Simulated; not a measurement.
Run report: Sn, geometry relaxation

System: Sn (2 atoms in the cell).
Method: DFT PBE, scalar-relativistic, plane waves, PAW, no spin polarisation.

The structure derives from an entry of the Crystallography Open Database. Figures and captions count atoms from 1; the log counts them from 0 in places.

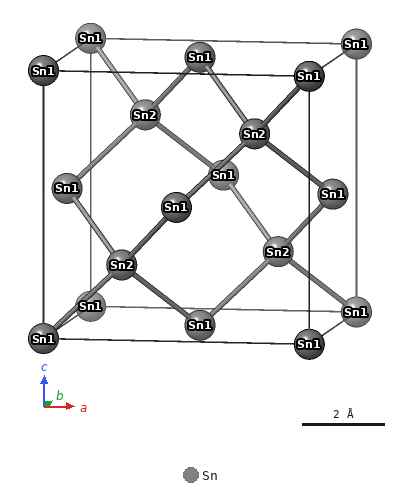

**Figure 1.** The starting structure (ball-and-stick view of the cell 4 times as large as that of the calculation, set on its symmetry axes, seen slightly off an axis; atoms are numbered from 1 in the order of the input).

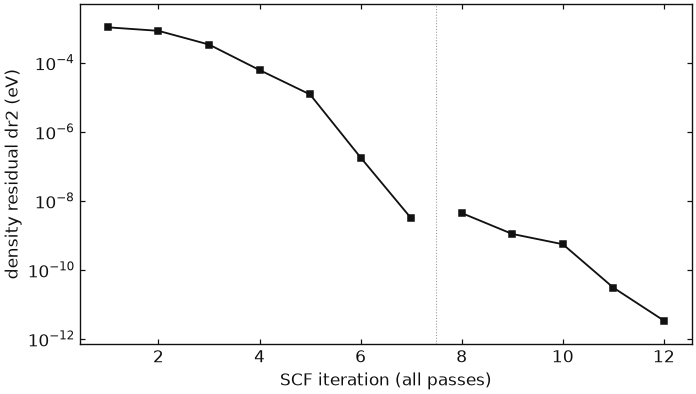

**Figure 2.** Convergence of the self-consistent field: density residual dr2 against the SCF iteration. The dotted lines part the SCF passes of the relaxation: geometry steps, rejected trials and re-solves on a re-selected basis. The passes take 7 and 5 iterations.

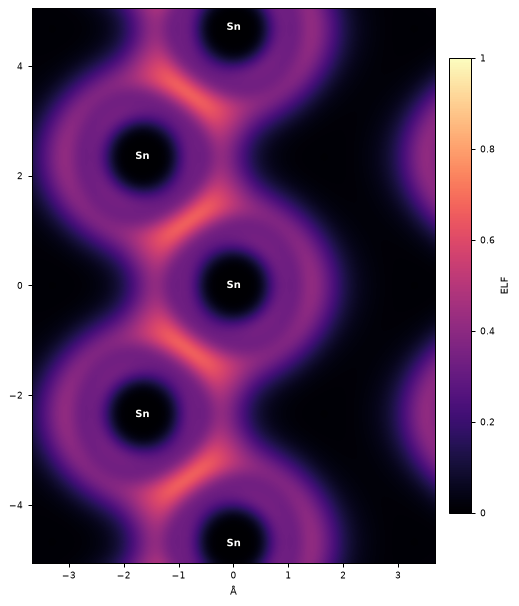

**Figure 3.** ELF on the (011) plane of the conventional cell. The section cuts through Sn sites. Sn–Sn (2.88 Å): the ELF peaks at about 0.65 between the atoms. The plotted fields are those of the smooth pseudo-waves, so they aren't physical inside the PAW spheres.

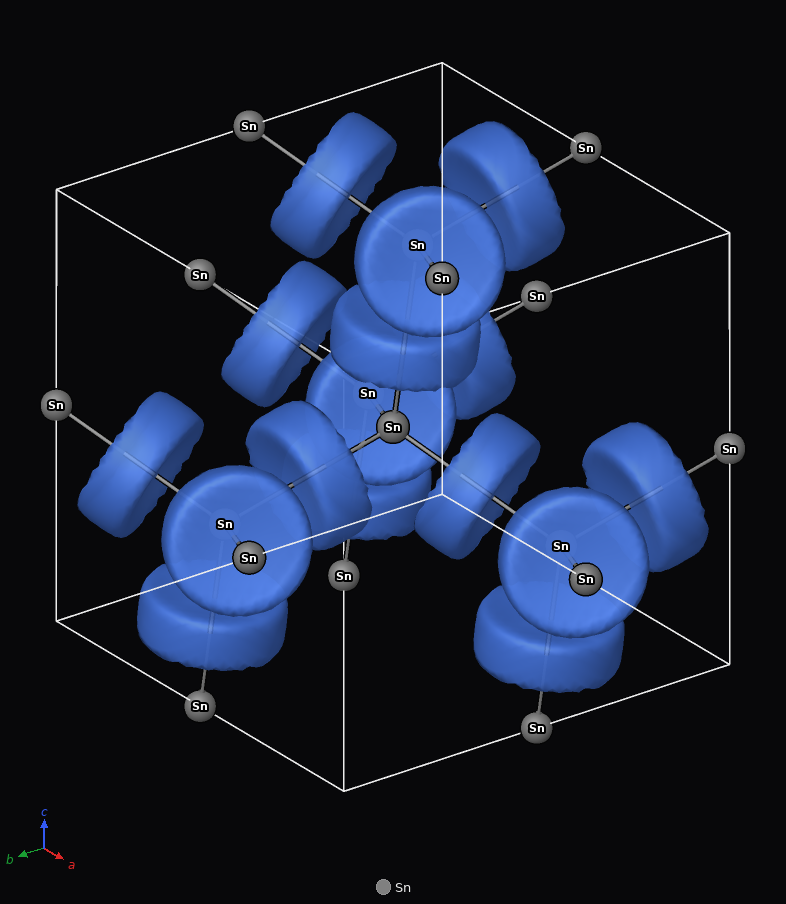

**Figure 4.** Isosurface of the ELF at 0.45 (blue), seen at an oblique angle. Only the valence region is drawn (cores and ρ < 0.01 e/Å³ removed). Sticks mark near contacts. The outline is the cell set on symmetry axes. Along the contacts the grid gives the following. Sn–Sn (2.88 Å): the ELF peaks at about 0.65 between the atoms.

The input that produced these results follows, with the program's output.

## The input
```yaml
crystal:
  lattice:
    - [0.0, 3.3273247529, 3.3273247529]
    - [3.3273247529, 0.0, 3.3273247529]
    - [3.3273247529, 3.3273247529, 0.0]
  atoms:
    - { symbol: Sn, position: [0.0, 0.0, 0.0] }
    - { symbol: Sn, position: [0.25, 0.25, 0.25] }
basis:
  ecutwfc: 420
kpoints:
  mp_grid: { grid: [12, 12, 12] }
hamiltonian:
  xc: pbe
scf:
  occupations: { method: gaussian, width: 0.1 }
output:
  forces: true
  stress: true
  eigenvalues: true
  write_density: true
  write_potential: true
  elf: true
  volumetric_format: npy
relax:
  adjacent_minimum: "off"
  f_tol: 0.005
  max_steps: 80
  cell: { stress_tol: 0.05 }
```

Command:
```bash
dft run input.yaml --threads 4 --pin off --max-ram 11264MiB --backend cpu --events-out ev --progress --plain --runs-dir out
```

## The program's output
```
Engine: dft, x86_64-unknown-linux-gnu
Pseudopotentials: kind: paw
Pseudopotential: Sn, paw, valence charge 14, recommended cutoff 420 eV (normal), Sn.paw
Functional definition: PBE
  parameter kappa = 0.804
  parameter beta = 0.06672455060314922
  exchange = pbe_x(kappa = kappa, mu = beta*pi^2/3)
  correlation = pbe_c(beta = beta)
Crystal: 2 atoms, lattice volume = 73.674 Å³
Basis set: ecut = 420 eV, 1459 PW (Γ), exchange–correlation on 64×64×64 points (8 copies of the dense FFT grid, shifted against one another)
Bands: 18, of which v1, the nominal top of the filled ones, is band 14 counted from 1 (13 counted from 0)
Symmetry: 48 space group operations
Space group: Fd-3m (ITA 227), of the structure as read, at distance tolerance 4.2e-5 Å
k-points: 72 of 1728
Non-local potential: Sn, projectors of the file, l = 0: 2, l = 1: 2, l = 2: 2, l = 3: 2
PAW form: soft (Blöchl's): semilocal exchange-correlation on the pseudo side does not see the compensation charge
PAW one-centre angular grid: Sn, 590 points (default); XC on 64 Gauss nodes
Initial density: superposition of atomic densities (neutral atoms: chi_scale 0, normalization atom), corrected by the library's trained network
Initial wavefunctions: pseudopotential atomic-orbital guess
Functional: x = pbe(κ = 0.804, μ = 0.2195149727645171), c = pbe(β = 0.06672455060314922)
SCF iter   1: F=—  HF=-12048.426147 eV  |F-HF|=—  |Δ(HF+E_count)|=         —  Δρ=8.45e-4  dr2=1.05e-3  ethr=1.77e-3  ⟨swp⟩=5.9  Hψ=6709  notcnv=0
preconditioner: auto → Kerker (q_TF=auto, 2.322 Å⁻¹)  [metal: Δε(μ)=0.064 eV  Ē_g=19.870 eV  σ=0.100 eV  W_gap=0.34  n_scr=14 (ndim 8)  ℏωp=22.9 eV  f_vac=0.121  D(μ)=0.26/eV (n_scr^D=0)]
SCF iter   2: F=—  HF=-12048.425113 eV  |F-HF|=—  |Δ(HF+E_count)|=   1.03e-3  Δρ=6.43e-4  dr2=8.31e-4  ethr=3.75e-6  ⟨swp⟩=2.1  Hψ=2813  notcnv=0
SCF iter   3: F=—  HF=-12048.425193 eV  |F-HF|=—  |Δ(HF+E_count)|=   8.03e-5  Δρ=3.82e-4  dr2=3.33e-4  ethr=2.97e-6  ⟨swp⟩=2.7  Hψ=2346  notcnv=0
SCF iter   4: F=—  HF=-12048.425336 eV  |F-HF|=—  |Δ(HF+E_count)|=   1.43e-4  Δρ=2.71e-4  dr2=6.07e-5  ethr=1.19e-6  ⟨swp⟩=3.0  Hψ=2310  notcnv=0
SCF iter   5: F=—  HF=-12048.425380 eV  |F-HF|=—  |Δ(HF+E_count)|=   4.42e-5  Δρ=1.44e-4  dr2=1.19e-5  ethr=2.17e-7  ⟨swp⟩=2.0  Hψ=1586  notcnv=0
SCF iter   6: F=—  HF=-12048.425379 eV  |F-HF|=—  |Δ(HF+E_count)|=   1.54e-6  Δρ=1.59e-5  dr2=1.77e-7  ethr=4.25e-8  ⟨swp⟩=2.0  Hψ=2303  notcnv=0
SCF iter   7: F=-12048.425379 eV  HF=-12048.425379 eV  |F-HF|=1.22e-8  |Δ(HF+E_count)|=   1.74e-7  Δρ=2.54e-6  dr2=3.07e-9  ethr=3.57e-10  ⟨swp⟩=10.3  Hψ=9857  notcnv=0
SCF 1 converged in 7 iterations: F = -12048.425379 eV  dr2 = 3.07e-9
  greatest PAW one-centre occupation: 0.990 electrons in one spin orbital (limit 2), on the Sn atom at site 1 (counted from 0), in its partial waves of l = 2
relax step   1: F+E_penalty+E_count = -12048.42537873 eV  Δ(F+E_penalty+E_count) = +0.000e0 eV  max|allowed force component| = 2.313e-18 eV/Å  Δτ_max = 0.0000 Å  P = +0.015 GPa  Ω = 73.674 Å³  (7 SCF iters, dr2 threshold 1.00e-7 eV, accepted)
Initial density: handed on by an earlier stage of this run
Initial wavefunctions: pseudopotential atomic-orbital guess (no wavefunctions were taken with the density)
iter 1 solved again at ethr=3.31e-7 eV; its pass at ethr=3.10e-3 eV (dr2=9.26e-5 eV) is discarded
SCF iter   1: F=—  HF=-12048.425380 eV  |F-HF|=—  |Δ(HF+E_count)|=         —  Δρ=3.22e-6  dr2=4.35e-9  ethr=3.31e-7  ⟨swp⟩=2.8  Hψ=9728  notcnv=0
eigensolver tolerance schedule: the retry pair's looser diagonalisation over-reported the residual by 21283.52 of it (diagonalisation noise at an unbounded share of the residual, at the tolerance the schedule requests for it); recorded, not acted on — ethr = c·dr2/N_el stays at c = 1.0e-1
preconditioner: auto → Kerker (q_TF=auto, 2.322 Å⁻¹)  [metal: Δε(μ)=0.062 eV  Ē_g=19.892 eV  σ=0.100 eV  W_gap=0.33  n_scr=14 (ndim 8)  ℏωp=22.9 eV  f_vac=0.111  D(μ)=0.26/eV (n_scr^D=0)]
SCF iter   2: F=—  HF=-12048.425379 eV  |F-HF|=—  |Δ(HF+E_count)|=   1.48e-6  Δρ=1.35e-6  dr2=1.08e-9  ethr=1.55e-11  ⟨swp⟩=3.7  Hψ=3382  notcnv=0
SCF iter   3: F=—  HF=-12048.425379 eV  |F-HF|=—  |Δ(HF+E_count)|=   3.87e-9  Δρ=9.28e-7  dr2=5.44e-10  ethr=3.85e-12  ⟨swp⟩=2.0  Hψ=1581  notcnv=0
SCF iter   4: F=—  HF=-12048.425379 eV  |F-HF|=—  |Δ(HF+E_count)|=   4.15e-9  Δρ=1.96e-7  dr2=3.00e-11  ethr=1.94e-12  ⟨swp⟩=2.4  Hψ=1974  notcnv=0
SCF iter   5: F=-12048.425379 eV  HF=-12048.425379 eV  |F-HF|=1.82e-12  |Δ(HF+E_count)|=  6.18e-11  Δρ=5.52e-8  dr2=3.32e-12  ethr=1.00e-12  ⟨swp⟩=6.8  Hψ=6535  notcnv=0
SCF 2 converged in 5 iterations: F = -12048.425379 eV  dr2 = 3.32e-12
relax step   2: F+E_penalty+E_count = -12048.42537874 eV  Δ(F+E_penalty+E_count) = -2.907e-9 eV  max|allowed force component| = 6.939e-18 eV/Å  Δτ_max = 0.0000 Å  P = +0.015 GPa  Ω = 73.674 Å³  stress off target by 1.52e-2 GPa  SCF on the basis re-selected at this cell (its energy is not comparable with the rows above)  (5 SCF iters)
basis re-selected at this cell: Δ(F+E_penalty+E_count) = -2.907e-9 eV, ΔP = +0.000 GPa vs the last step (what re-selecting the basis moved, of the pressure what is left beyond the Pulay correction that the steps carried, after the strain that the cell walked since its last selection, with what the two solves' SCF thresholds leave and, on support functions, any second-order correction that the steps lacked; it is no measure of the basis error at this ecutwfc). This SCF's stress stands 1.52e-2 GPa from its target on what of the cell is left free (relax.cell.stress_tol is 5.00e-2 GPa) and its largest allowed force component is 6.94e-18 eV/Å (relax.f_tol is 5.00e-3 eV/Å): within both
SCF converged after 5 iterations
Free energy (F): -12048.425379 eV
Harris-Foulkes:  -12048.425379 eV  (|F-HF|=1.82e-12)
Internal energy: -12048.424081 eV  (E = F + TS)
E sigma→0 (E₀):  -12048.424730 eV
Entropy (-TS):   -0.001298 eV (-0.649 meV/atom)
Fermi energy:    6.884237 eV
--- Per-component energies (eV) ---
  E_band       = -270.128626
  E_kinetic    = 373.002976
  E_local      = -2393.904310  (includes V_loc(G=0)·N_el)
  E_nonlocal   = -64.173558
  E_hartree    = 1359.978582
  E_xc         = -763.492785
  E_vxc        = -190.164135  (∫ρ·V_xc dr)
  E_paw        = -8275.218120  (= ΣΔE_a)
  E_vpaw       = -714.846778  (= ΣTr[D̂ρ^β])
  E_aug_tail   = -0.000001  (compensation charges beyond the density's cutoff)
  E_ewald      = -2284.616865
  E_smearing   = -0.001298  (= −TS)
  E_closure    = 0.000000  (closes the sum)
  Σ components = -12048.425379   (vs F -12048.425379, Δ=0.00e0)
--- Forces (eV/Å), atoms counted from 1 ---
  atom   1  Sn     0.00000000     0.00000000    -0.00000000
  atom   2  Sn     0.00000000     0.00000000    -0.00000000
  max |Σ_I F_I| component: 6.01e-17 eV/Å
--- Stress (GPa, compression-positive) ---
        0.015188      -0.000000       0.000000
       -0.000000       0.015188       0.000000
       -0.000000       0.000000       0.015188
  P = ⅓ Tr σ = 0.0152 GPa (0.152 kbar)
--- Band table (eV; the first three rows and the last of 72) ---
  k-point 0: bands = ["-14.6451", "-14.6451", "-14.6451", "-14.5954", "-14.5954", "-14.3422", "-14.3422", "-14.3422", "-14.3408", "-14.3408", "-3.2141", "5.7617", "6.9938", "6.9938", "6.9938", "9.0553", "9.0553", "9.0553"]
  k-point 1: bands = ["-14.6495", "-14.6495", "-14.6436", "-14.5893", "-14.5893", "-14.3560", "-14.3560", "-14.3440", "-14.3281", "-14.3281", "-3.1518", "5.1125", "6.8690", "6.8690", "7.2569", "9.2186", "9.2186", "9.2971"]
  k-point 2: bands = ["-14.6581", "-14.6581", "-14.6396", "-14.5765", "-14.5765", "-14.3700", "-14.3700", "-14.3489", "-14.3167", "-14.3167", "-2.9680", "4.0200", "6.5978", "6.5978", "7.2912", "9.5725", "9.5725", "10.0639"]
  k-point 71: bands = ["-14.7012", "-14.7012", "-14.5285", "-14.5285", "-14.4731", "-14.4731", "-14.4377", "-14.4377", "-14.2684", "-14.2684", "-0.3163", "-0.3163", "4.1700", "4.1700", "10.1108", "10.1108", "10.9158", "10.9158"]
--- Relaxed structure (1 steps of the walk, 1 accepted, 1 SCFs on fresh bases) ---
  F+E_penalty+E_count = -12048.42537874 eV   max|allowed force component| = 6.939e-18 eV/Å   (the final SCF, on the basis selected at the relaxed cell)
  cell:  # Å, volume = 73.6742 Å³
    - [0.0, 3.3273247529, 3.3273247529]
    - [3.3273247529, 0.0, 3.3273247529]
    - [3.3273247529, 3.3273247529, 0.0]
  atoms:
    - { symbol: Sn, position: [0.0, 0.0, 0.0] }
    - { symbol: Sn, position: [0.25, 0.25, 0.25] }
```

## Trajectory as extended XYZ (Å, eV, eV/Å), 2 frames, from step=1 to step=2
```
2
Lattice="0.0000 3.3273 3.3273 3.3273 0.0000 3.3273 3.3273 3.3273 0.0000" Properties=species:S:1:pos:R:3:forces:R:3 step=1 energy=-12048.42538 pressure_GPa=0.02
Sn    0.0000    0.0000    0.0000    0.0000   0.0000   0.0000
Sn    1.6637    1.6637    1.6637    0.0000   0.0000   0.0000
2
Lattice="0.0000 3.3273 3.3273 3.3273 0.0000 3.3273 3.3273 3.3273 0.0000" Properties=species:S:1:pos:R:3:forces:R:3 step=2 energy=-12048.42538 pressure_GPa=0.02
Sn    0.0000    0.0000    0.0000    0.0000   0.0000   0.0000
Sn    1.6637    1.6637    1.6637    0.0000   0.0000   0.0000
```

## Summary

```csv
quantity,value
outcome,converged
space group (tolerance 0.01 Å),Fd-3m (227)
electrons treated,28
free energy,−12048.4254 eV
Fermi energy,6.884 eV
gap on the k-point mesh,none (metallic)
pressure,0.02 GPa
final volume,73.67 Å³
largest force (length of the vector) at the end,under 0.001 eV/Å
final cell,"a = 4.706 Å, b = 4.706 Å, c = 4.706 Å, α = 60.00°, β = 60.00°, γ = 60.00°"
hardware,"4 threads of Intel Xeon @ 2.50GHz (Skylake/Cascade Lake), 32 GiB of memory available, shared host"
wall time,5.2 s (CPU time 17 s)
peak memory,0.49 GiB
```
